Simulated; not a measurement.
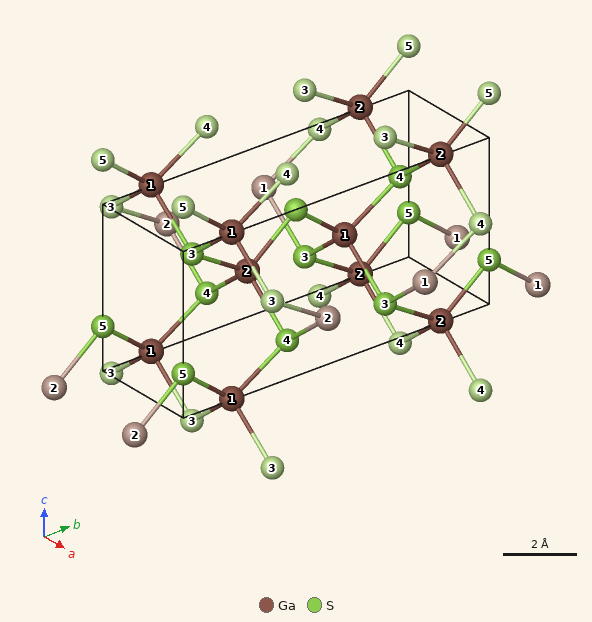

The structure (ball-and-stick view of the cell 2 times as large as that of the calculation, set on its symmetry axes, seen at an oblique angle; neighbours outside the cell are drawn fainter; atoms are numbered from 1 in the order of the input). Near neighbours in the crystal (not all of them lie inside the picture): Ga has 4 S at 2.19 to 2.30 Å; S has 3 Ga at 2.30 Å; S has 2 Ga at 2.19 Å.

Run report: Ga$_{2}$S$_{3}$, band-structure calculation (part 1 of 2)

- system: Ga$_{2}$S$_{3}$ (Imm2, 5 atoms in the cell)
- method: DFT, HSE06, plane waves, PAW, no spin polarisation (unnamed code)

The structure derives from a Materials Project entry. The geometry comes from this level: r2SCAN (a point of a series of strains). It belongs to a series of runs on one base structure; here: hydrostatic strain -2.4%. Figures and captions count atoms from 1; the log counts them from 0 in places.

Log:
```
Warning: output.stress: scf.convergence.dr2_threshold = 1e-7 eV (the SCF's general default) is looser than the 5e-10 eV advised for a printed stress (1e-10 eV for each atom of the cell: 5). What an SCF threshold leaves in a stress goes as its square root, and in the free energy as the threshold itself, and one threshold admits the most on a small cell: of the crystals measured, under no hybrid functional and no lock of the moments, on runs that ended without the residual-converged pass, on stresses that held no estimate of that error, the worst erred by over 100 MPa in a component at 1e-7 eV an atom and by under 5 at 1e-10. Set scf.convergence.dr2_threshold to 5e-10 eV or tighter. The threshold is an SCF's pass mark: one that does not reach it within its budget of iterations ends unconverged, or closes short of it on a stop that the run arms, and scf.convergence.dr2_threshold's page says what that costs each kind of run
Warning: output.stress: scf.exx.energy_threshold = 1e-6 eV is looser than the 5e-8 eV advised for a stress under a hybrid functional (1e-8 eV for each atom of the cell: 5). Every SCF of the exchange loop can meet its threshold on dr2 while the loop round them stops early: no threshold on dr2 bounds what that leaves in the stress. Set scf.exx.energy_threshold to 5e-8 eV or tighter. The threshold is the loop's pass mark: a loop that does not reach it within its budget of cycles ends unconverged, and scf.exx.energy_threshold's page has the law
basis.fft_grid_basis auto: the FFT boxes are laid along the combinations [[1, 1, 0], [0, 1, 0], [0, 1, 1]] of the cell's own vectors, 5.230, 6.288 and 3.587 Å long. The dense box has 36×45×24 points. Along the cell's own vectors, as sized, it would have 45×45×45, 2.34 times as many. Of the 4 symmetry operations that the crystal satisfies within crystal.symmetry.tolerance (time reversal apart; of a slab, those that keep its plane) the dense box along the cell's own vectors carries 4, and the one as laid loses 3 of those. basis.fft_grid_basis: typed keeps the cell's own vectors: state it where this run's energies or levels are differenced outside the engine with another run's, or held beside a run that keeps those vectors. Those combinations have planes normal to reciprocal vector 3, as the cell's own vectors have. Each planar average written beside output.write_density, output.write_potential has a row for each plane of the box: 24. The volumetric files lie along those combinations, not along the cell's own vectors: a cube or XSF file states them, and fields.json those of NumPy files.
scf.n_extra_bands = 5 over 22 filled bands (N_el = 44.0): the run solves 27 bands
Engine: dft, x86_64-unknown-linux-gnu
Pseudopotentials: kind: paw
Pseudopotential: Ga, paw, valence charge 13, recommended cutoff 420 eV (normal), Ga.paw
Pseudopotential: S, paw, valence charge 6, recommended cutoff 420 eV (normal), S.paw
Functional definition: HSE06
  parameter a = 0.25
  parameter omega = 0.11/bohr
  exchange = pbe_x - a*pbe_x_sr(omega) + a*exact_x_sr(omega)
  correlation = pbe_c
davidson cushion auto → on  (no smearing: the cushion is to keep the highest requested band from converging to the state above it; pin scf.eigensolver.cushion to override)
Crystal: 5 atoms, lattice volume = 101.858 Å³
Basis set: ecut = 420 eV, 1983 PW (Γ), FFT grids on a1+a2, a2, a2+a3, exchange–correlation on 72×90×48 points (8 copies of the dense FFT grid, shifted against one another)
Bands: 27, of which v1, the nominal top of the filled ones, is band 22 counted from 1 (21 counted from 0)
Symmetry: 4 space group operations
Space group: Imm2 (ITA 44), of the structure as read, at distance tolerance 4.7e-5 Å
k-points: 46 of 216 (time reversal used)
Non-local potential: Ga, projectors of the file, l = 0: 2, l = 1: 2, l = 2: 3, l = 3: 1
Non-local potential: S, projectors of the file, l = 0: 2, l = 1: 2, l = 2: 2
PAW form: soft (Blöchl's): semilocal exchange-correlation on the pseudo side does not see the compensation charge
PAW frozen core: Ga, regenerated for the run's functional, and the local potential with it (the file was generated under x = pbe(κ = 0.804, μ = 0.2195149727645171), c = pbe(β = 0.06672455060314922))
PAW frozen core: S, regenerated for the run's functional, and the local potential with it (the file was generated under x = pbe(κ = 0.804, μ = 0.2195149727645171), c = pbe(β = 0.06672455060314922))
PAW one-centre angular grid: Ga, 590 points (default); XC on 64 Gauss nodes
PAW one-centre angular grid: S, 110 points (default); XC on 64 Gauss nodes
Initial density: superposition of atomic densities (neutral atoms: chi_scale 0, normalization atom), corrected by the library's trained network
Initial wavefunctions: pseudopotential atomic-orbital guess
Functional: x = pbe(κ = 0.804, μ = 0.2195149727645171), c = pbe(β = 0.06672455060314922), warm-up for x = pbe(κ = 0.804, μ = 0.2195149727645171) + 0.25 (exact − pbe) at short range (hse, ω = 0.20786987370883472 Å⁻¹), c = pbe(β = 0.06672455060314922); HSE06 as pw.x's `hse` composes it (authors' and Libxc's form: `xc: wpbeh`)
SCF iter   1: F=—  HF=-10275.381867 eV  |F-HF|=—  |Δ(HF+E_count)|=         —  Δρ=1.31e-3  dr2=2.45e-3  ethr=1.77e-3  ⟨swp⟩=8.3  Hψ=6245  notcnv=0
preconditioner: auto → none  [insulator: Δε(μ)=1.628 eV  Ē_g=13.986 eV  n_scr=20 (ndim 8)  ℏωp=24.4 eV  f_vac=0.007]
SCF iter   2: F=—  HF=-10275.383497 eV  |F-HF|=—  |Δ(HF+E_count)|=   1.63e-3  Δρ=7.05e-4  dr2=5.64e-4  ethr=5.56e-6  ⟨swp⟩=5.1  Hψ=4916  notcnv=0
SCF iter   3: F=-10275.383567 eV  HF=-10275.383462 eV  |F-HF|=1.05e-4  |Δ(HF+E_count)|=   3.53e-5  Δρ=3.00e-4  dr2=6.57e-5  ethr=1.28e-6  ⟨swp⟩=3.1  Hψ=3190  notcnv=0
SCF 1 stopped early in 3 iterations: F = -10275.383567 eV  dr2 = 6.57e-5
  greatest PAW one-centre occupation: 0.995 electrons in one spin orbital (limit 2), on the Ga atom at site 0 (counted from 0), in its partial waves of l = 2
Initial density: handed on by an earlier stage of this run
Initial wavefunctions: those handed on with the density
Functional: x = pbe(κ = 0.804, μ = 0.2195149727645171) + 0.25 (exact − pbe) at short range (hse, ω = 0.20786987370883472 Å⁻¹), c = pbe(β = 0.06672455060314922); HSE06 as pw.x's `hse` composes it (authors' and Libxc's form: `xc: wpbeh`)
Exchange kernel: α = 0.2500, screened, ω = 0.2079 Å⁻¹, Wigner–Seitz truncation, v(0) = 1046.7038 eV·Å³, q-mesh 6×6×6, nearest image of the exchange supercell L = 21.52 Å, pair-density grid 32×40×24, without the augmentation charges, whose exchange is taken in its separable form by FFT convolution over the k-point mesh (the finest that the files' search goes to), smooth part of the exact exchange by density-matrix convolution
Frozen-core exchange: fock
SCF iter   1: F=—  HF=-10278.281971 eV  |F-HF|=—  |Δ(HF+E_count)|=         —  Δρ=1.19e-2  dr2=6.21e-2  ethr=1.49e-6  ⟨swp⟩=7.8  Hψ=6936  notcnv=0
preconditioner: auto → none  [insulator: Δε(μ)=2.744 eV  Ē_g=16.584 eV  n_scr=20 (ndim 8)  ℏωp=24.4 eV  f_vac=0.007]
SCF iter   2: F=—  HF=-10278.252404 eV  |F-HF|=—  |Δ(HF+E_count)|=   2.96e-2  Δρ=2.75e-3  dr2=6.17e-3  ethr=1.49e-6  ⟨swp⟩=5.0  Hψ=5372  notcnv=0
SCF iter   3: F=—  HF=-10278.269902 eV  |F-HF|=—  |Δ(HF+E_count)|=   1.75e-2  Δρ=2.93e-3  dr2=3.41e-3  ethr=1.49e-6  ⟨swp⟩=4.0  Hψ=5148  notcnv=0
SCF iter   4: F=—  HF=-10278.269343 eV  |F-HF|=—  |Δ(HF+E_count)|=   5.59e-4  Δρ=9.21e-4  dr2=3.30e-4  ethr=1.49e-6  ⟨swp⟩=3.0  Hψ=3523  notcnv=0
SCF iter   5: F=—  HF=-10278.269733 eV  |F-HF|=—  |Δ(HF+E_count)|=   3.90e-4  Δρ=2.69e-4  dr2=4.65e-5  ethr=6.83e-7  ⟨swp⟩=3.4  Hψ=3103  notcnv=0
iter 6 solved again at ethr=6.06e-9 eV; its pass at ethr=9.81e-8 eV (dr2=2.67e-6 eV) is discarded
SCF iter   6: F=-10278.269717 eV  HF=-10278.269719 eV  |F-HF|=2.23e-6  |Δ(HF+E_count)|=   1.43e-5  Δρ=3.46e-5  dr2=6.09e-6  ethr=6.06e-9  ⟨swp⟩=2.2  Hψ=6676  notcnv=0
SCF 2 stopped early in 6 iterations: F = -10278.269717 eV  dr2 = 6.09e-6
  Residual-converged pass: ⟨swp⟩=3.2  Hψ=3356  notcnv=0  max |occ|·‖R‖ = 6.4e-6 eV (tolerance 6.7e-6 eV)  dr2=6.11e-6  dr2_onsite=5.71e-8  max |Δocc| = 0.0e0
hybrid outer 1: dexx = +2.047e-2 eV, tail = 5.91e-5 eV
Exchange kernel: α = 0.2500, screened, ω = 0.2079 Å⁻¹, Wigner–Seitz truncation, v(0) = 1046.7038 eV·Å³, q-mesh 6×6×6, nearest image of the exchange supercell L = 21.52 Å, pair-density grid 32×40×24, without the augmentation charges, whose exchange is taken in its separable form by FFT convolution over the k-point mesh (the finest that the files' search goes to), smooth part of the exact exchange by density-matrix convolution
Frozen-core exchange: fock
SCF iter   1: F=—  HF=-10278.269203 eV  |F-HF|=—  |Δ(HF+E_count)|=         —  Δρ=4.20e-5  dr2=2.52e-6  ethr=6.72e-7  ⟨swp⟩=3.0  Hψ=2971  notcnv=0
preconditioner: auto → none  [insulator: Δε(μ)=2.734 eV  Ē_g=16.461 eV  n_scr=20 (ndim 8)  ℏωp=24.4 eV  f_vac=0.007]
SCF iter   2: F=—  HF=-10278.269203 eV  |F-HF|=—  |Δ(HF+E_count)|=   1.06e-8  Δρ=2.17e-5  dr2=3.94e-7  ethr=4.66e-9  ⟨swp⟩=4.0  Hψ=4241  notcnv=0
SCF iter   3: F=—  HF=-10278.269205 eV  |F-HF|=—  |Δ(HF+E_count)|=   1.24e-6  Δρ=1.12e-5  dr2=1.48e-7  ethr=5.64e-10  ⟨swp⟩=4.7  Hψ=4153  notcnv=0  defer=2
SCF iter   4: F=—  HF=-10278.269205 eV  |F-HF|=—  |Δ(HF+E_count)|=   4.25e-8  Δρ=2.88e-6  dr2=1.71e-8  ethr=3.21e-10  ⟨swp⟩=3.1  Hψ=3310  notcnv=0
SCF iter   5: F=—  HF=-10278.269205 eV  |F-HF|=—  |Δ(HF+E_count)|=   2.09e-8  Δρ=1.69e-6  dr2=4.27e-9  ethr=3.09e-11  ⟨swp⟩=4.9  Hψ=3581  notcnv=0  defer=12
SCF iter   6: F=-10278.269205 eV  HF=-10278.269205 eV  |F-HF|=1.75e-10  |Δ(HF+E_count)|=   1.07e-9  Δρ=4.62e-7  dr2=4.57e-10  ethr=8.46e-12  ⟨swp⟩=3.0  Hψ=3128  notcnv=0
SCF 3 converged in 6 iterations: F = -10278.269205 eV  dr2 = 4.57e-10
  Residual-converged pass: ⟨swp⟩=3.0  Hψ=3535  notcnv=0  max |occ|·‖R‖ = 6.7e-7 eV (tolerance 7.0e-7 eV)  dr2=4.41e-10  dr2_onsite=3.00e-11  max |Δocc| = 0.0e0
```

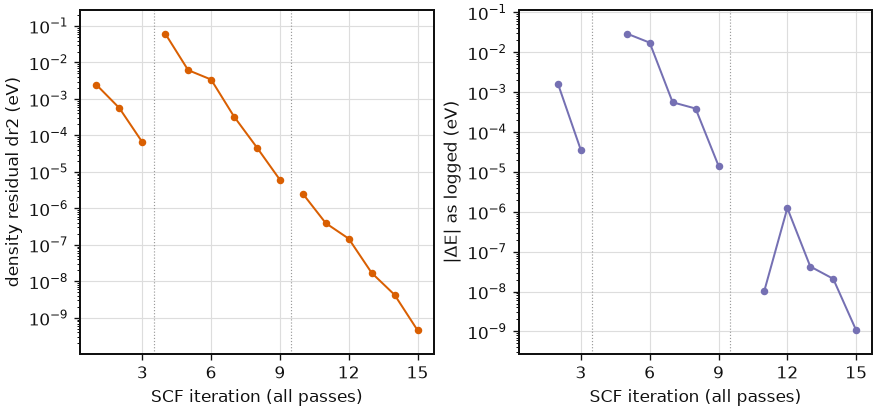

Convergence of the self-consistent field: density residual dr2 and size of the energy change against the SCF iteration. The run starts with a semilocal functional; after that each stretch between dotted lines is one SCF of the hybrid functional between two exact rebuilds of the exchange operator by the outer loop. Early passes are stopped at a loose threshold. The passes take 3, 6 and 6 iterations.

```
hybrid outer 2: dexx = +1.318e-6 eV, tail = 2.76e-8 eV, Δε = 2.32e-3 eV (about 5.79e-5 eV left of the loop's levels), ΔF = 6.45e-3 eV/Å (tail 7.61e-4)
NSCF: frozen V_eff on 9 k-points
hybrid SCF converged: 2 outer / 12 inner (+3 warm-up), last move |dexx| = 1.32e-6 eV, tail = 2.76e-8 eV
Stability not checked: this state was not tested for a lower state beside it, because the functional holds exact exchange (a hybrid, or Hartree-Fock), whose exchange loop this test does not read (fock_operator; see scf.lower_state_search)
Free energy (F): -10278.269204 eV
Frozen-core exchange: fock
Harris-Foulkes:  -10278.269204 eV  (|F-HF|=1.75e-10)
Internal energy: -10278.269204 eV  (E = F + TS)
E sigma→0 (E₀):  -10278.269204 eV
Fermi energy:    6.051684 eV
--- Per-component energies (eV) ---
  E_band       = -240.529707
  E_kinetic    = 551.715769
  E_local      = -4908.285664  (includes V_loc(G=0)·N_el)
  E_nonlocal   = 942.322055
  E_hartree    = 2248.600252
  E_xc         = -344.672026
  E_vxc        = -303.518540  (∫ρ·V_xc dr)
  E_exx        = -130.658798  (= α·E_x^exact, valence–valence)
  E_paw        = -5743.548108  (= ΣΔE_a)
  E_vpaw       = -758.645782  (= ΣTr[D̂ρ^β])
  E_aug_tail   = -0.000225  (compensation charges beyond the density's cutoff)
  E_ewald      = -2893.686903
  E_core_change = -0.055553  (= ΣΔE_core)
  E_smearing   = -0.000000  (= −TS)
  E_closure    = -0.000002  (closes the sum)
  Σ components = -10278.269204   (vs F -10278.269204, Δ=0.00e0)
```

The HSE06 single point behind this (5 atoms in its input) needed 5.8 min of wall time on 4 threads of Intel Xeon at 2.7 GHz, with a peak memory of 3.6 GiB. Launch command: `dft run input.yaml --threads 4 --pin off --max-ram 4608MiB --backend cpu --events-out ev --progress --plain --runs-dir out`. The host was shared, and the unnamed code was a development build.
